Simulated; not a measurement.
# Geometry relaxation, with input and output: CoSi$_{2}$ (part 2 of 2)

Continued. System: CoSi$_{2}$ (slab, 6 atoms in the cell). Method: DFT PBE+D3(BJ), scalar-relativistic, plane waves, PAW, PAW set soft_1, no spin polarisation; cutoff 420 eV, 9×9×1 k-mesh, Gaussian smearing of 0.1 eV. The structure derives from an entry of the Crystallography Open Database. The input holds or restrains some coordinates.

Geometry of the input (Å; fractional positions):
```
3.7509  0.0000  0.0000
-1.8755  3.2484  0.0000
0.0000  0.0000  18.5940
Si 0.0000  0.0000  0.3765
Co 0.6667  0.3333  0.4176
Si 0.3333  0.6667  0.4588
Si 0.6667  0.3333  0.5412
Co 0.3333  0.6667  0.5824
Si 0.0000  0.0000  0.6235
```

The program's output, continued:
```
SCF iter   1: F=—  HF=-12797.975539 eV  |F-HF|=—  |Δ(HF+E_count)|=         —  Δρ=2.89e-5  dr2=2.56e-6  ethr=5.12e-9  p=-0.008 e·Å  D=-6.49e-3 V/Å  ΔV_dip=0.12 eV  dr2_dipole=2.62e-7  V_vac-E_F(+/−)=5.05/4.93 eV  ⟨swp⟩=1.0  Hψ=1032  notcnv=0
efield: sawtooth ramp at fractional position 0.9800 (handed on by an earlier solve), width 0.0400; the density the first Hamiltonian is built on has a dipole p = -0.008 e·Å; the dipole correction subtracts the counter field D = -6.49e-3 V/Å, which shifts the + side's vacuum level by +0.12 eV against the − side's; the planar-averaged density in the ramp window peaks in size at 6.6e-7 e/Å³
preconditioner: auto → LDOS  [metal: Δε(μ)=0.054 eV  Ē_g=6.335 eV  σ=0.100 eV  W_gap=0.29  n_scr=42 (ndim 8)  ℏωp=14.4 eV  f_vac=0.569  D(μ)=4.20/eV (n_scr^D=10)  β→1.0]
SCF iter   2: F=—  HF=-12797.975472 eV  |F-HF|=—  |Δ(HF+E_count)|=   6.72e-5  Δρ=3.75e-5  dr2=2.36e-6  ethr=5.12e-9  p=-0.008 e·Å  D=-6.49e-3 V/Å  ΔV_dip=0.12 eV  dr2_dipole=1.19e-8  V_vac-E_F(+/−)=5.05/4.93 eV  ⟨swp⟩=2.2  Hψ=530  notcnv=0
SCF iter   3: F=—  HF=-12797.975473 eV  |F-HF|=—  |Δ(HF+E_count)|=   3.95e-7  Δρ=7.84e-6  dr2=1.34e-7  ethr=4.73e-9  p=-0.008 e·Å  D=-6.50e-3 V/Å  ΔV_dip=0.12 eV  dr2_dipole=1.85e-8  V_vac-E_F(+/−)=5.05/4.93 eV  ⟨swp⟩=2.2  Hψ=470  notcnv=0
SCF iter   4: F=-12797.975473 eV  HF=-12797.975473 eV  |F-HF|=4.34e-8  |Δ(HF+E_count)|=   9.94e-8  Δρ=7.81e-7  dr2=1.67e-9  ethr=2.00e-10  p=-0.008 e·Å  D=-6.51e-3 V/Å  ΔV_dip=0.12 eV  dr2_dipole=5.77e-10  V_vac-E_F(+/−)=5.05/4.93 eV  ⟨swp⟩=7.0  Hψ=1544  notcnv=0
SCF 4 converged in 4 iterations: F = -12797.975473 eV  dr2 = 1.67e-9
relax step   4: F+E_penalty+E_count = -12797.97547280 eV  Δ(F+E_penalty+E_count) = -2.645e-6 eV  max|allowed force component| = 2.659e-2 eV/Å  Δτ_max = 0.0000 Å  (4 SCF iters, accepted)
```

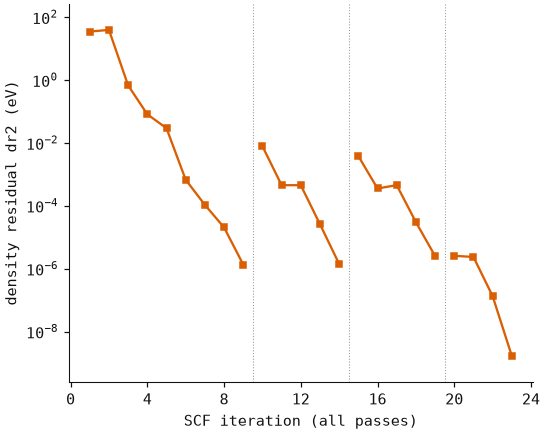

Figure 1. Convergence of the self-consistent field: density residual dr2 against the SCF iteration. The dotted lines part the SCF passes of the relaxation: geometry steps, rejected trials and re-solves on a re-selected basis. The passes take 9, 5, 5 and 4 iterations.

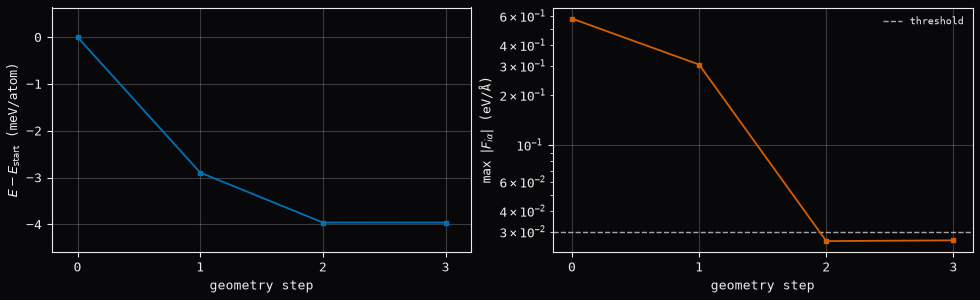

Figure 2. Progress of the restrained relaxation, step by step (the first geometry is step 0 here and step 1 in the log).

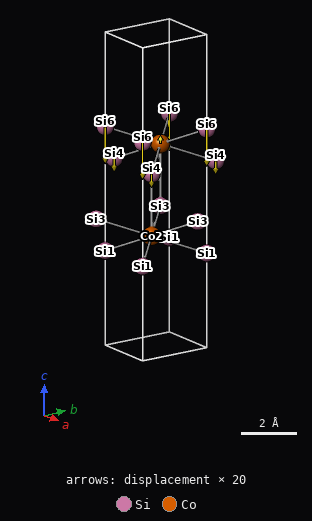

Figure 3. The starting structure with the displacements as yellow arrows, magnified 20 times (ball-and-stick view of the cell of the calculation, with the vacuum cut short, with bonded neighbours outside it, seen slightly off an axis). Si6 moves most: 0.071 Å. Largest moves by element: Si 0.071 Å, Co 0.017 Å. The lattice vectors keep their values. Distances before and after: Co2–Si4 2.297 → 2.270 Å, Si3–Co5 2.297 → 2.314 Å. Over 3 geometry steps the energy falls by 4.0 meV per atom. The largest force component left free by the constraints goes from 0.58 to 0.027 eV/Å. (Atoms are counted from 1 in the order of the input.)

```
SCF converged after 4 iterations
Free energy (F): -12797.975473 eV
Harris-Foulkes:  -12797.975473 eV  (|F-HF|=4.34e-8)
Internal energy: -12797.954471 eV  (E = F + TS)
E sigma→0 (E₀):  -12797.964972 eV
Entropy (-TS):   -0.021002 eV (-3.500 meV/atom)
Fermi energy:    1.039483 eV
Dipole field:    D = -0.006537 V/Å  (p = -0.008185 e·Å, saw-weighted, corrected)
Work function:   Φ+ = 5.0514 eV   Φ− = 4.9299 eV
Levels:          The Fermi level and band energies are counted from a zero that moves with the ramp; work functions are not
--- Per-component energies (eV) ---
  E_band       = -1147.094124
  E_kinetic    = 760.810923
  E_local      = -35441.329203  (includes V_loc(G=0)·N_el)
  E_nonlocal   = 960.760194
  E_hartree    = 17066.601081
  E_xc         = -414.919005
  E_vxc        = -434.664647  (∫ρ·V_xc dr)
  E_paw        = -5193.833862  (= ΣΔE_a)
  E_vpaw       = -1125.873434  (= ΣTr[D̂ρ^β])
  E_aug_tail   = 0.000089  (compensation charges beyond the density's cutoff)
  E_efield     = 0.000027  (sawtooth field / dipole correction)
  E_vefield    = -0.000654  (∫n·V_field dr)
  E_ewald      = 9465.748580
  E_disp       = -1.793294  (pairwise vdW)
  E_smearing   = -0.021002  (= −TS)
  E_closure    = -0.000000  (closes the sum)
  Σ components = -12797.975473   (vs F -12797.975473, Δ=0.00e0)
--- Forces (eV/Å), atoms counted from 1 ---
  atom   1  Si     0.00000000    -0.00000000     0.43101683
  atom   2  Co     0.00000000    -0.00000000    -0.63867593
  atom   3  Si     0.00000000    -0.00000000     0.20407122
  atom   4  Si     0.00000000     0.00000000    -0.02057685
  atom   5  Co     0.00000000     0.00000000     0.02658761
  atom   6  Si     0.00000000     0.00000000    -0.00242072
  max |Σ_I F_I| component: 2.16e-6 eV/Å
--- Band table (eV; the first three rows and the last of 12) ---
  k-point 0: bands = ["-93.6156", "-93.6010", "-56.9577", "-56.9577", "-56.9571", "-56.9571", "-56.8860", "-56.8452", "-11.5244", "-9.4919", "-6.1114", "-2.7896", "-2.7896", "-2.5318", "-2.5204", "-2.5204", "-1.6239", "-0.7748", "-0.7748", "-0.4605", "-0.4605", "0.0297", "2.0284", "2.0284", "3.2038", "3.6201", "3.9522", "3.9522", "4.1506", "5.1030", "5.1030"]
  k-point 1: bands = ["-93.6156", "-93.6010", "-56.9580", "-56.9578", "-56.9574", "-56.9572", "-56.8859", "-56.8452", "-11.3562", "-9.3240", "-6.0220", "-3.3934", "-2.7801", "-2.7510", "-2.4022", "-2.1359", "-1.5839", "-0.9548", "-0.8704", "-0.4280", "-0.4111", "-0.1157", "1.3032", "1.6503", "2.7379", "3.2499", "3.3474", "3.5136", "4.2179", "5.0351", "5.3581"]
  k-point 2: bands = ["-93.6155", "-93.6010", "-56.9587", "-56.9581", "-56.9580", "-56.9574", "-56.8859", "-56.8451", "-10.8574", "-8.8311", "-5.8300", "-4.3898", "-3.3276", "-2.7331", "-2.0911", "-1.9726", "-1.6263", "-1.1303", "-1.0224", "-0.5307", "-0.4004", "-0.1212", "0.5750", "0.9640", "1.0242", "2.2045", "3.0465", "3.2565", "4.4908", "5.0279", "5.6445"]
  k-point 11: bands = ["-93.6155", "-93.6009", "-56.9594", "-56.9594", "-56.9588", "-56.9588", "-56.8857", "-56.8450", "-7.6093", "-7.5767", "-6.9688", "-6.2376", "-4.0956", "-4.0523", "-3.3318", "-2.1418", "-2.0801", "-1.1195", "-0.9029", "-0.8749", "-0.4778", "-0.2989", "-0.2299", "-0.1328", "1.0781", "1.2442", "1.7245", "2.1177", "4.9035", "5.0742", "5.1588"]
--- Relaxed structure (4 steps of the walk, 4 accepted, 0 SCFs on fresh bases) ---
  F+E_penalty+E_count = -12797.97547280 eV   max|allowed force component| = 2.659e-2 eV/Å
  atoms:
    - { symbol: Si, position: [0.0, 0.0, 0.3764664690000001] }
    - { symbol: Co, position: [0.6666666666666666, 0.33333333333333337, 0.4176443127] }
    - { symbol: Si, position: [0.33333333333333337, 0.6666666666666667, 0.4588221563] }
    - { symbol: Si, position: [0.6666666666666666, 0.33333333333333337, 0.5397313855529011] }
    - { symbol: Co, position: [0.33333333333333337, 0.6666666666666667, 0.5832465512802837] }
    - { symbol: Si, position: [0.0, 0.0, 0.6197392518046247] }
```

Trajectory as extended XYZ (Å, eV, eV/Å), 4 frames, from step=1 to step=4:
```
6
Lattice="3.7509 0.0000 0.0000 -1.8755 3.2484 0.0000 0.0000 0.0000 18.5940" Properties=species:S:1:pos:R:3:forces:R:3 step=1 energy=-12797.95170
Si    0.0000    0.0000    7.0000    0.0000   0.0000   0.4331
Co    1.8755    1.0828    7.7657    0.0000   0.0000  -0.5794
Si    0.0000    2.1656    8.5313    0.0000   0.0000   0.2522
Si    1.8755    1.0828   10.0626    0.0000   0.0000  -0.2523
Co    0.0000    2.1656   10.8283    0.0000   0.0000   0.5793
Si    0.0000    0.0000   11.5940    0.0000   0.0000  -0.4331
6
Lattice="3.7509 0.0000 0.0000 -1.8755 3.2484 0.0000 0.0000 0.0000 18.5940" Properties=species:S:1:pos:R:3:forces:R:3 step=2 energy=-12797.96906
Si    0.0000    0.0000    7.0000    0.0000   0.0000   0.4354
Co    1.8755    1.0828    7.7657    0.0000   0.0000  -0.6059
Si    0.0000    2.1656    8.5313    0.0000   0.0000   0.2320
Si    1.8755    1.0828   10.0510    0.0000   0.0000  -0.1632
Co    0.0000    2.1656   10.8352    0.0000   0.0000   0.3058
Si    0.0000    0.0000   11.5565    0.0000   0.0000  -0.2043
6
Lattice="3.7509 0.0000 0.0000 -1.8755 3.2484 0.0000 0.0000 0.0000 18.5940" Properties=species:S:1:pos:R:3:forces:R:3 step=3 energy=-12797.97547
Si    0.0000    0.0000    7.0000    0.0000   0.0000   0.4307
Co    1.8755    1.0828    7.7657    0.0000   0.0000  -0.6385
Si    0.0000    2.1656    8.5313    0.0000   0.0000   0.2046
Si    1.8755    1.0828   10.0357    0.0000   0.0000  -0.0203
Co    0.0000    2.1656   10.8449    0.0000   0.0000   0.0263
Si    0.0000    0.0000   11.5234    0.0000   0.0000  -0.0026
6
Lattice="3.7509 0.0000 0.0000 -1.8755 3.2484 0.0000 0.0000 0.0000 18.5940" Properties=species:S:1:pos:R:3:forces:R:3 step=4 energy=-12797.97547
Si    0.0000    0.0000    7.0000    0.0000   0.0000   0.4310
Co    1.8755    1.0828    7.7657    0.0000   0.0000  -0.6387
Si    0.0000    2.1656    8.5313    0.0000   0.0000   0.2041
Si    1.8755    1.0828   10.0357    0.0000   0.0000  -0.0206
Co    0.0000    2.1656   10.8449    0.0000   0.0000   0.0266
Si    0.0000    0.0000   11.5234    0.0000   0.0000  -0.0024
```

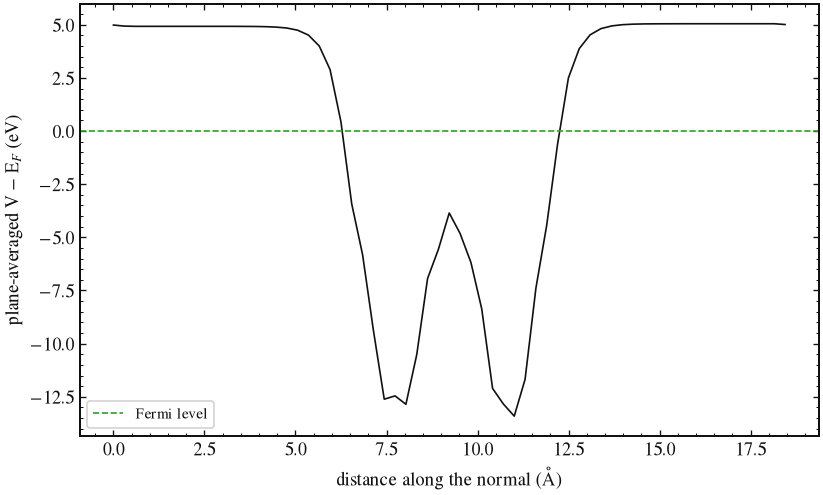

Figure 4. Plane average of the electrostatic potential energy of an electron across the cell, from the Fermi level. The vacuum level lies 5.05 eV above the Fermi level on the upper side and 4.93 eV on the lower.

Run time: a run of the PBE+D3(BJ) relaxation behind this (6 atoms in its input) took 28 s of wall time on one thread of Arm Neoverse V2, with a peak memory of 0.42 GiB. The command was `dft run input.yaml --threads 1 --pin off --max-ram 3072MiB --backend cpu --events-out ev --progress --plain --runs-dir out`. The host was shared, and the program was a development build.
